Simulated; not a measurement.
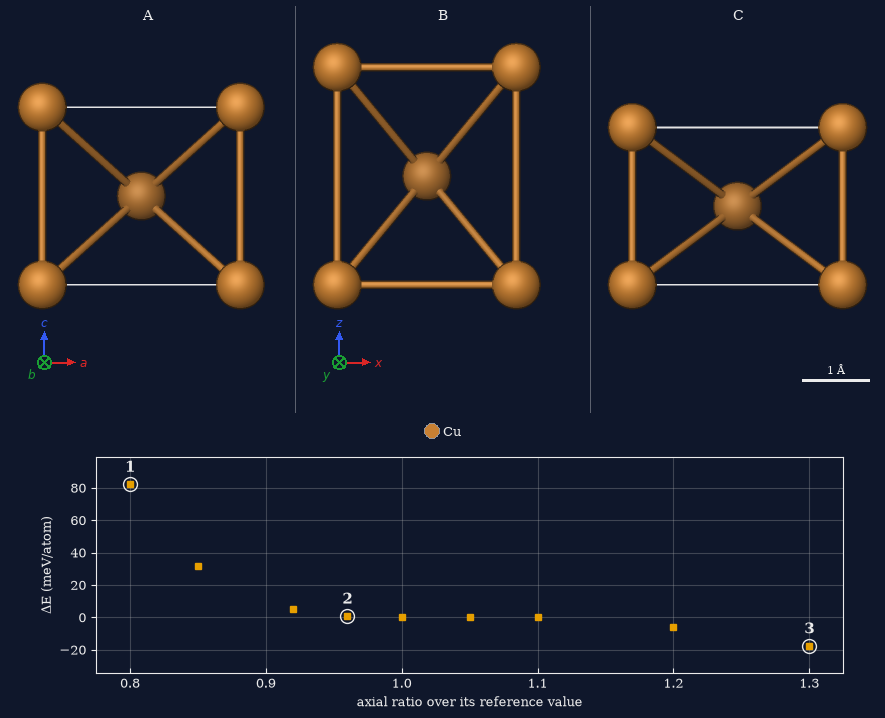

Solid Cu (I4/mmm): the ratio of the cell's length along z to its lengths across, counted as 1 for the reference, is changed at fixed volume (a c/a path), with the atoms kept at their fractional coordinates. x, y and z are the Cartesian axes of the input. The frames are shuffled; the numbered points of the plot belong to them. Style: ball-and-stick. Shown: the conventional cell (2 times the calculation's cell), along the b axis. Lengths and directions refer to the drawn axes.

The calculation used an electronic-structure code, DFT PBE, scalar-relativistic, plane waves, PAW. (plane-wave cutoff 420 eV; k-point mesh 32 × 32 × 32; occupations gaussian; smearing width 0.15 eV; no spin polarisation). Energies (free energies at the smearing named) are counted from the relaxed crystal.

Match the frames to the points.

Answer. Point 1 is frame C (the relative ratio 0.80, 82.3 meV/atom); 2 is frame A (the relative ratio 0.96, 0.9 meV/atom); 3 is frame B (the relative ratio 1.30, −17.5 meV/atom). The lowest computed point lies at the relative ratio 1.30 (−17.5 meV/atom). The energy is still falling at the end of the range, so the minimum along this coordinate lies there or beyond. The end points stand at 82.3 meV/atom (0.80) and −17.5 meV/atom (1.30). The distortion keeps the space group I4/mmm. At the relative ratio 1.30 the cell of the drawing goes a 2.951 → 2.704 Å, b 2.951 → 2.704 Å, c 2.759 → 3.286 Å.

Cost: 9 of the runs behind this (PBE single point) took 14 to 23 s of wall time each (median 15 s), on one thread of Intel Xeon Platinum 8488C (Sapphire Rapids). Launch command: `dft run input.yaml --threads 1 --pin off --max-ram 2560MiB --backend cpu --events-out ev --progress --plain --runs-dir out`. The hosts were shared, and the program was a development build.
